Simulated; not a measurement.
System: BN.

Input

```
crystal:
  lattice:
    - [0.0, 1.813001, 1.813001]
    - [1.813001, 0.0, 1.813001]
    - [1.813001, 1.813001, 0.0]
  atoms:
    - { symbol: "N", position: [0.25, 0.25, 0.25] }
    - { symbol: B, position: [0.0, 0.0, 0.0] }
hamiltonian:
  xc: rpbe
  pseudopotentials: { kind: paw }
kpoints:
  mp_grid: { grid: [13, 13, 13] }
scf:
  occupations: { method: gaussian, width: 0.02 }
output:
  forces: true
  stress: true
  eigenvalues: true
  write_density: true
  write_potential: true
  elf: true
  volumetric_format: npy
```

Command:

```sh
dft run input.yaml --threads 2 --pin off --max-ram 5632MiB --backend cpu --events-out ev --progress --plain --runs-dir out
```

Below, planes, directions and counts refer to the conventional cell (a = 3.63 Å, b = 3.63 Å, c = 3.63 Å, α = 90.00°, β = 90.00°, γ = 90.00°).

Space group F-43m; a cell that goes back to a database of computed crystals (as listed there, or changed since), not necessarily the ambient phase; computed pressure about 5 GPa in this cell.

Method: Kohn-Sham DFT of a periodic cell, RPBE, built-in PAW.

**What will maps of the valence pseudo-density and electron localisation function show?**

B–N (1.57 Å): ρ is about 1.4 e/Å³ halfway; the ELF peaks at about 0.95 between the atoms; a shared but strongly polarised pair.

**Does the calculation make it a metal, or give it a gap?**

It is gapped, with a Kohn–Sham gap of 4.6 eV at the computed k-points (the band edges may lie off the mesh, which would make the gap smaller).

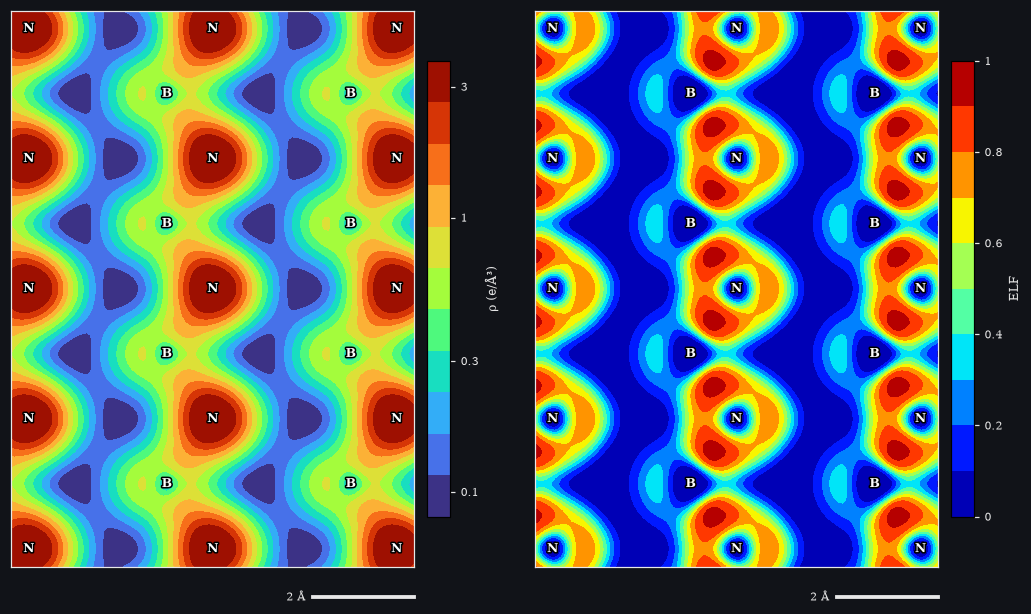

Computed valence pseudo-density and electron localisation function on the (101) plane of the conventional cell, in this order. 

The density is the valence pseudo-density of a PAW calculation; it isn't the true density close to the nuclei.

Cost: the RPBE single point behind this (2 atoms in its input) needed 1.1 s on 2 threads of Intel Xeon at 2.7 GHz, with a peak memory of 0.3 GiB. The host was shared with other jobs. The program was a development build.
